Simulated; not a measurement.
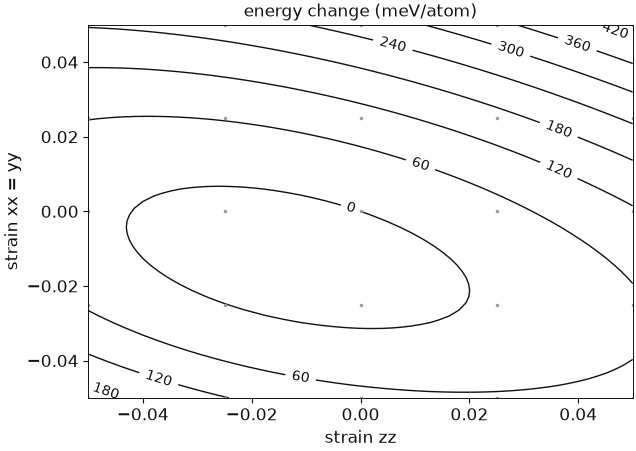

The picture above shows the map of the energy change over strain zz and strain xx = yy.

How it was computed, with an electronic-structure code: biaxial strain in the xy plane and strain along z of a crystal, fractional coordinates fixed, by plane-wave density functional theory with PAW datasets, free energies less that of the undisturbed cell, pressure positive in compression. Level: PBEsol, no spin polarisation.

Question: For which of these solids was it computed?
A. LiPb, R-3m (No. 166), 22.2 Å³/atom
B. Rh, Fm-3m (No. 225), 13.8 Å³/atom
C. W, Im-3m (No. 229), 16.3 Å³/atom

Answer: C, W: energy change from −13 meV/atom to 449 meV/atom. The others give: Rh, energy change from 0 meV/atom to 279 meV/atom; LiPb, energy change from −1.18 meV/atom to 60.07 meV/atom.

For LiPb, limits of the calculation: reference crystal is not relaxed.

For Rh, limits of the calculation: reference crystal is not relaxed.

For W, limits of the calculation: reference crystal is not relaxed.

Run times: 75 of the runs behind this (PBEsol single point) took 1.5 to 11 s of wall time each (median 5.2 s), on one thread of various Arm Neoverse and Intel Xeon processors. The hosts were shared, so the times are rough. The program was a development build.
